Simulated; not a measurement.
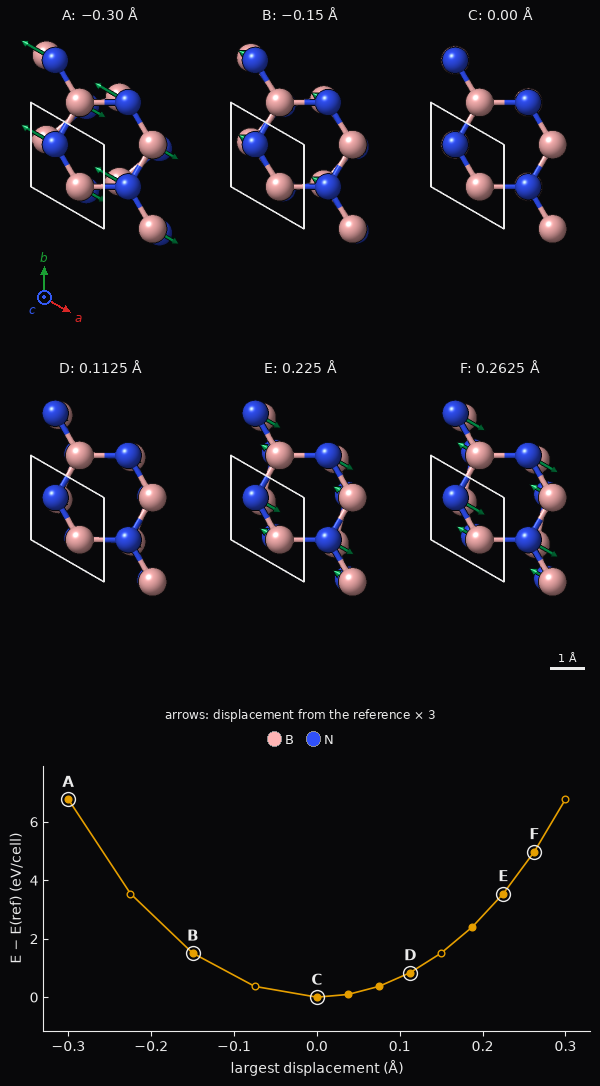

Energy scan for crystalline BN (P6_3/mmc), in which a normal mode at the zone centre (one arbitrary combination within a set of 4 degenerate modes) is frozen in with the cell fixed, the amplitude being the largest displacement of an atom. The lettered frames are marked on the plot. Hollow markers are points alike by symmetry, not computed again. Style: ball-and-stick. Shown: the cell of the calculation, repeated 1 × 1 × 1 with one cell outlined, repeated 2 × 2 × 1 with one cell outlined, along the c axis. Green arrows: displacements from the reference.

All numbers below come from DFT PBE, scalar-relativistic, plane waves, PAW. Settings: plane-wave cutoff 420 eV; k-point mesh 12 × 12 × 4; occupations gaussian; smearing width 0.05 eV; no spin polarisation. Energies (free energies at the smearing named) are counted from the cell as listed in its source, which wasn't relaxed.

Q: What does the scan show?

A: The harmonic wavenumber of the mode is 1359 cm⁻¹, a stable vibration. The lowest computed point lies at the amplitude 0.00 Å (0.00 eV/cell). The end points stand at 6.77 eV/cell (−0.30 Å) and 6.77 eV/cell (0.30 Å). The well is symmetric. At the highest point the shortest interatomic distance is 1.02 Å, against 1.45 Å in the reference.

The computed points:

| largest displacement (Å) | E − E(ref) (eV/cell) |
| --- | --- |
| −0.3000 | 6.77 |
| −0.2250 | 3.54 |
| −0.1500 | 1.51 |
| −0.0750 | 0.37 |
| 0.0000 | 0.00 |
| 0.0375 | 0.09 |
| 0.0750 | 0.37 |
| 0.1125 | 0.84 |
| 0.1500 | 1.51 |
| 0.1875 | 2.40 |
| 0.2250 | 3.54 |
| 0.2625 | 4.98 |
| 0.3000 | 6.77 |

Points that are alike by symmetry were computed once.

Limits of the set-up: without a dispersion correction the spacing of layers or molecules that only dispersion holds together is unreliable.

Wall-clock times, where recorded: PBE single point (9 runs, 4 atoms), 1.6 to 5.6 s each on 1 to 2 threads; PBE phonon run, 14 s on 2 threads. They ran on AMD EPYC 7R43 (Zen 3) or Intel Xeon Platinum 8488C (Sapphire Rapids). Launch command of the longest: `dft run input.yaml --threads 2 --pin off --max-ram 5120MiB --backend cpu --events-out ev --progress --plain --runs-dir out`. The times give a sense of scale, and aren't a controlled comparison. The hosts were shared, and the program was a development build.
